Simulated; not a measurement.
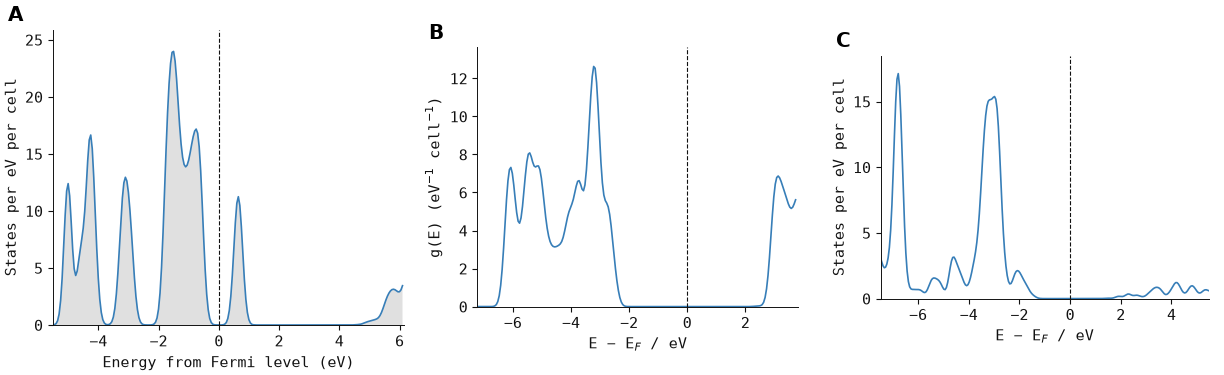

Three computed total densities of states (energies from the Fermi level, put mid-gap where there is a gap; curves built from the levels of the k mesh are broadened by Gaussians of 0.3 to 0.4 eV).

**Match each plot to its system.**
1. K2PdBr6, space group P-31m (No. 162), 9 atoms in the cell, Li2ZrF6-162 type type; r2SCAN+rVV10, the program
2. KCdF3, space group P4/mmm (No. 123), 5 atoms in the cell, uniaxial (z) strain +5.7%; PBE, the program
3. BeBr2, space group I4_1/amd (No. 141), 6 atoms in the cell, anatase type; r2SCAN+rVV10, the program

A is 1 (K2PdBr6: gap 1.0 eV, 9 atoms in the cell); B is 3 (BeBr2: gap 4.9 eV, 6 atoms in the cell); C is 2 (KCdF3: gap 2.9 eV, 5 atoms in the cell).

Timing: 3 timed runs behind this (inputs of 5 to 9 atoms) took 2 to 41 s of wall time each, on 2 to 4 threads of various AMD EPYC and Arm Neoverse processors. The hosts were shared with other jobs. The program was a development build.
